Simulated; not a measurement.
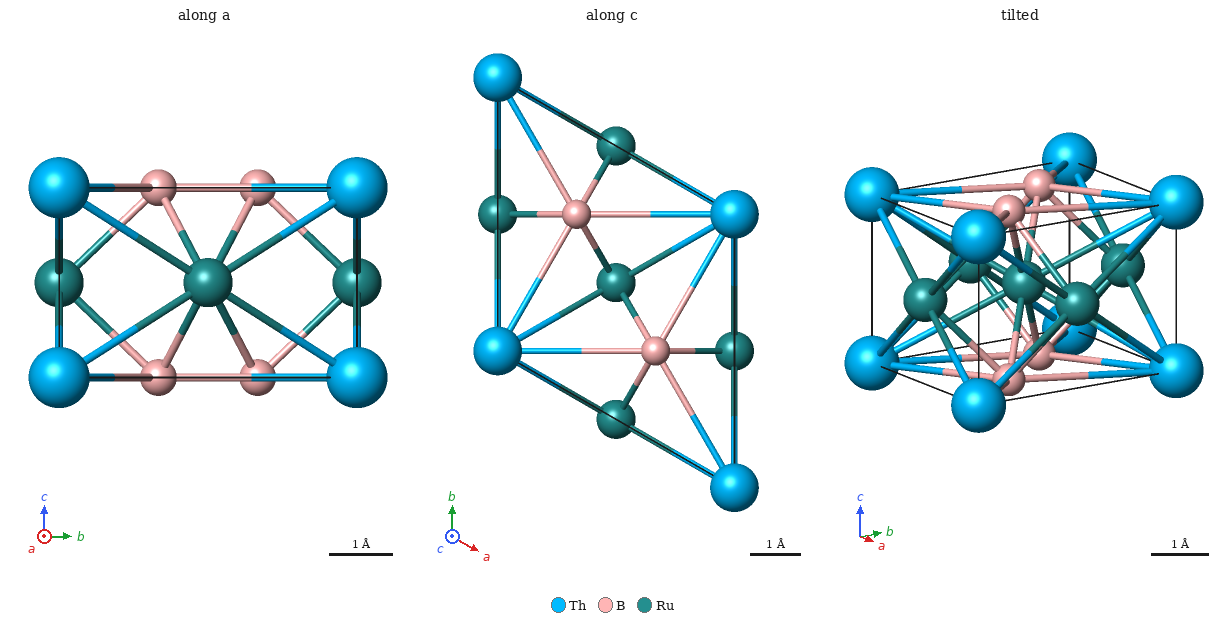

Shown here is a ball-and-stick view of the crystal, taken along the a axis, along the c axis and slightly off an axis. The conventional unit cell is outlined; an atom on or near a face, edge or corner is repeated at each equivalent position.

The bonds drawn are B–Ru up to 2.77 Å, B–Th up to 3.77 Å, Ru–Th up to 3.49 Å (cut-off distances).

Q: What is the chemical formula?

A: ThB$_{2}$Ru$_{3}$. The cell holds 1 Th, 2 B, 3 Ru, counting shared atoms by their share.

Q: What kind of lattice is this?

A: Primitive hexagonal.

Q: What space-group symmetry does the structure have?

A: P6/mmm (No. 191), with Th on 1a, B on 2c and Ru on 3g.

Q: What structure family is shown?

A: CeCo₃B₂ type.

Q: How far does the bonding extend?

A: The bonds build a three-dimensional framework.

Provenance: a structure as deposited in the Crystallography Open Database. The cell was then set to another volume. It was relaxed at fixed volume with DFT PBEsol, scalar-relativistic, plane waves, PAW.

Time and hardware: the PBEsol fixed-volume relaxation behind this (6 atoms in its input) took 2.5 s of wall time on 8 threads of Arm Neoverse V1. The host was shared with other jobs. The program was a development build.
